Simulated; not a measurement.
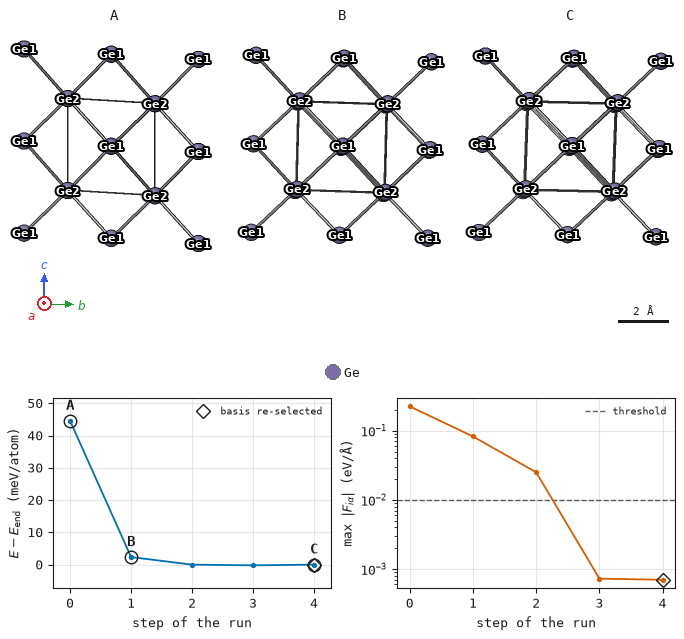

Frames of a relaxation of a crystal of Ge (set up in P-1), marked on the history of the run. A ball-and-stick model of the cell of the calculation, reduced to other axes, seen along the a axis. Lengths and directions refer to the drawn axes.

Case: all atoms moved at random, sigma 0.02 Å for each component, cell strained at random, sigma 0.03; relaxed back.

Method: DFT LDA, scalar-relativistic, plane waves, PAW.

Input
```yaml
crystal:
  lattice:
    - [-2.3964421812, 2.5751326368, 1.3490186929]
    - [2.4651482443, -2.589819472, 1.5021167695]
    - [2.5315959788, 2.7249732696, -1.3759817348]
  atoms:
    - { symbol: Ge, position: [0.2501471658, 0.7515947243, 0.4954039112] }
    - { symbol: Ge, position: [0.4998528342, 0.4984052757, 0.0045960888] }
basis:
  ecutwfc: 420
kpoints:
  mp_grid: { grid: [14, 14, 14] }
hamiltonian:
  xc: lda
scf:
  occupations: { method: gaussian, width: 0.15 }
output:
  forces: true
  stress: true
  eigenvalues: true
relax:
  adjacent_minimum: "off"
  f_tol: 0.01
  max_steps: 80
  cell: { stress_tol: 0.1 }
```

Run as
```bash
dft run input.yaml --threads 2 --pin off --max-ram 5120MiB --backend cpu --events-out ev --progress --plain --runs-dir out
```

Describe the path.

The largest moves relative to the cell, 0.020 Å, are those of Ge1 and Ge2. Ge1 goes along [−2 1 −3]. Cell: a 2.852 → 2.821 Å (−1.1 %), b 3.768 → 3.834 Å (+1.8 %), c 3.966 → 3.833 Å (−3.4 %), α 86.5° → 82.3°, β 70.4° → 68.4°, γ 70.2° → 68.4°. Volume −4.9 %. Among the contacts that change: Ge1–Ge2 2.788 → 2.617 Å, Ge1–Ge2 (another image) 2.711 → 2.617 Å, Ge1–Ge2 (another image) 2.545 → 2.617 Å, Ge1–Ge1 2.852 → 2.821 Å. Bond angles that change, for instance: Ge2–Ge1–Ge2 97.8° → 94.2°, Ge2–Ge1–Ge2 91.1° → 94.2°, Ge1–Ge1–Ge2 103.0° → 105.7°. The space group (tolerance 0.01 Å) goes from P-1 (No. 2) to I4_1/amd (No. 141). Over 3 accepted moves (4 points after the start) the energy falls by 44.5 meV per atom. The largest force component goes from 0.22 to 0.0007 eV/Å. Pressure: −3.07 GPa at the start and 0.00 GPa at the end. The SCF was repeated once at an unchanged geometry on a basis and grid sized afresh for the cell, which shifted the energy by 0.2 meV per atom at most. Energy changes below include the shifts from bases selected anew. From step 0 to 1: Ge atoms move most (0.02 Å), volume −5.6 %, energy −42.2 meV per atom. From step 1 to 4: volume +0.7 %, energy −2.3 meV per atom.

| step | E − E(0), meV/atom | largest force component, eV/Å | pressure, GPa | volume, Å³/atom | note |
| --- | --- | --- | --- | --- | --- |
| 0 | 0.00 | 0.2248 | -3.07 | 18.852 |  |
| 1 | -42.19 | 0.0827 | 0.62 | 17.790 |  |
| 2 | -44.54 | 0.0251 | -0.03 | 17.923 |  |
| 3 | -44.76 | 0.0007 | 0.00 | 17.921 |  |
| 4 | -44.53 | 0.0007 | 0.00 | 17.921 | same geometry, new basis |

Timing: the LDA cell relaxation behind this (2 atoms in its input) took 2.3 min on 2 threads of Arm Neoverse V1, with a peak memory of 1 GiB. The host was shared, and the program was a development build.
